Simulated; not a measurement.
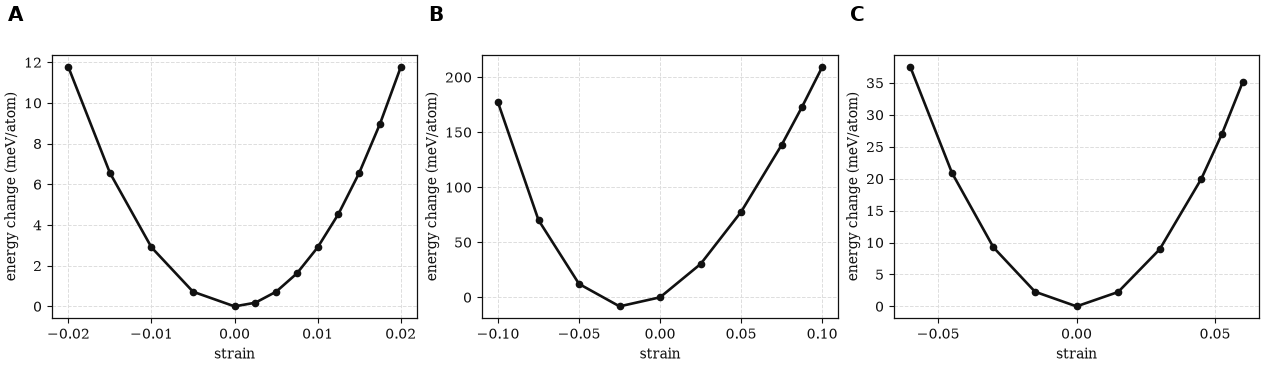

Each panel shows the energy change against strain for one of these solids: Ag, Im-3m (No. 229), 18.2 Å³/atom, strain pattern [1, 1, 0, 0, 0, 0]; GaN, F-43m (No. 216), 11.4 Å³/atom, strain pattern [0, 0, 1, 0, 0, 0]; ZrS, Fm-3m (No. 225), 18.1 Å³/atom, strain pattern [1, -1, 0, 0, 0, 0].

Calculation: homogeneous strain of a crystal along one Voigt pattern with engineering shear, fractional coordinates fixed, by plane-wave density functional theory with PAW datasets, free energies less that of the undisturbed cell, pressure positive in compression; scalar-relativistic. Level: r2SCAN, no spin polarisation.

Match the panels to the solids.

Answer. A is ZrS (energy change from 0.00 meV/atom to 11.76 meV/atom); B is Ag (energy change from −8 meV/atom to 209 meV/atom); C is GaN (energy change from 0.00 meV/atom to 37.47 meV/atom).

For Ag, limits of the calculation: reference crystal is not relaxed.

For ZrS, limits of the calculation: reference crystal is not relaxed.

Cost: 29 of the runs behind this (r2SCAN single point) took 5.3 to 46 s of wall time each (median 11 s), on one thread of various AMD EPYC and Intel Xeon processors. The hosts were shared, and the program was a development build.
